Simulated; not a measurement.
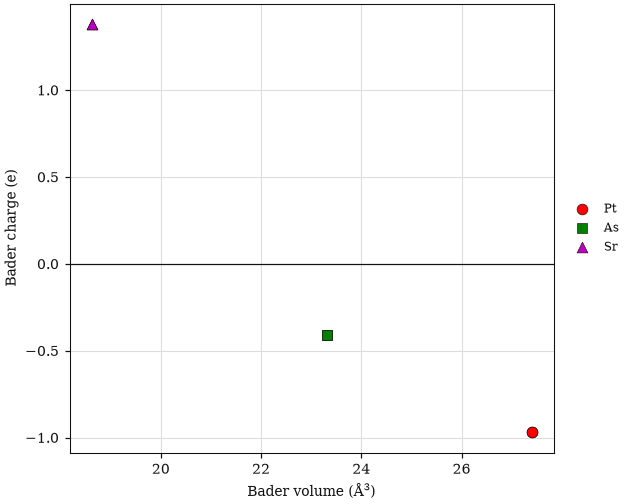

Bader charges of the atoms (positive: electrons lost), against the volumes of their basins.

Structure: SrAsPt, space group P6_3/mmc, 6 atoms in the cell.

Method: DFT PBEsol, scalar-relativistic, plane waves, PAW, no spin polarisation, 12×12×4 k mesh, 420 eV cutoff.

**What are the charges by element?**

The Bader charges are Sr +1.38 e, As −0.41 e and Pt −0.97 e. Summed over the cell, Sr gives up most (2.8 e) and Pt takes most (1.9 e).

**Which atoms take the most room?**

Pt has the largest basins, 27.4 Å³ on average, and Sr the smallest, 18.6 Å³.

Spin-orbit coupling is left out, which matters for Pt.

A run of the PBEsol single point behind this needed 47 s of wall time on 2 threads of Intel Xeon 6975P-C (Granite Rapids). Shared host; development build.
